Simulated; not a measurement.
```yaml
crystal:
  lattice:
    - [7.41617, 0.00000, 0.00000]
    - [0.00000, 7.41617, 0.00000]
    - [0.00000, 0.00000, 7.41617]
  atoms:
    - { symbol: Sn, position: [0.50000, 0.00000, 0.00000] }
    - { symbol: Sn, position: [0.00000, 0.50000, 0.00000] }
    - { symbol: Sn, position: [0.00000, 0.00000, 0.50000] }
    - { symbol: Sn, position: [0.50000, 0.50000, 0.50000] }
    - { symbol: Sn, position: [0.75000, 0.25000, 0.25000] }
    - { symbol: Sn, position: [0.25000, 0.75000, 0.25000] }
    - { symbol: Sn, position: [0.25000, 0.25000, 0.75000] }
    - { symbol: Sn, position: [0.75000, 0.75000, 0.75000] }
    - { symbol: Sn, position: [0.25000, 0.25000, 0.25000] }
    - { symbol: Sn, position: [0.75000, 0.75000, 0.25000] }
    - { symbol: Sn, position: [0.75000, 0.25000, 0.75000] }
    - { symbol: Sn, position: [0.25000, 0.75000, 0.75000] }
    - { symbol: Se, position: [0.00000, 0.00000, 0.00000] }
    - { symbol: Se, position: [0.50000, 0.50000, 0.00000] }
    - { symbol: Se, position: [0.50000, 0.00000, 0.50000] }
    - { symbol: Se, position: [0.00000, 0.50000, 0.50000] }
```

Space group Fm-3m; a cell that goes back to a database of computed crystals (as listed there, or changed since), not necessarily the ambient phase.

Computed with Kohn-Sham DFT of a periodic cell, PBE, built-in PAW.

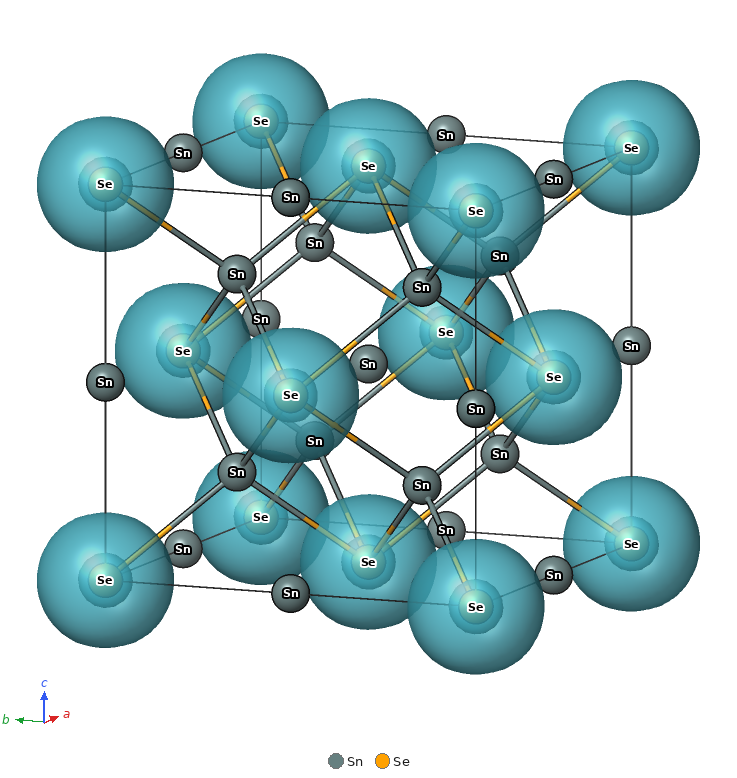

Sn$_{3}$Se. Isosurface of the electron localisation function at 0.6 (cyan), seen at an oblique angle. Core shells and regions of very low density are left out. Sticks mark near contacts.

In a PAW calculation such maps are meaningful between the atoms, not at the nuclei.

### What do the ELF domains correspond to?

The surface consists of four regions wrapped around Se (the valence shell of each), counted in one cell of 16 atoms. Any copies at cell faces, edges or corners count once.

Values along some short contacts:
Sn–Se (3.21 Å): the ELF is about 0.25 at the midpoint.

### Does the calculation give a band gap?

It is metallic or semimetallic at this level of theory: no gap opens.

Timing: the PBE single point behind this (4 atoms in its input) needed 2.7 s (wall time) on 2 threads of Arm Neoverse V1, with a peak memory of 0.39 GiB. The command was `dft run input.yaml --threads 2 --pin off --max-ram 5120MiB --backend cpu --events-out ev --progress --plain --runs-dir out`. The host was shared, and the program was a development build.
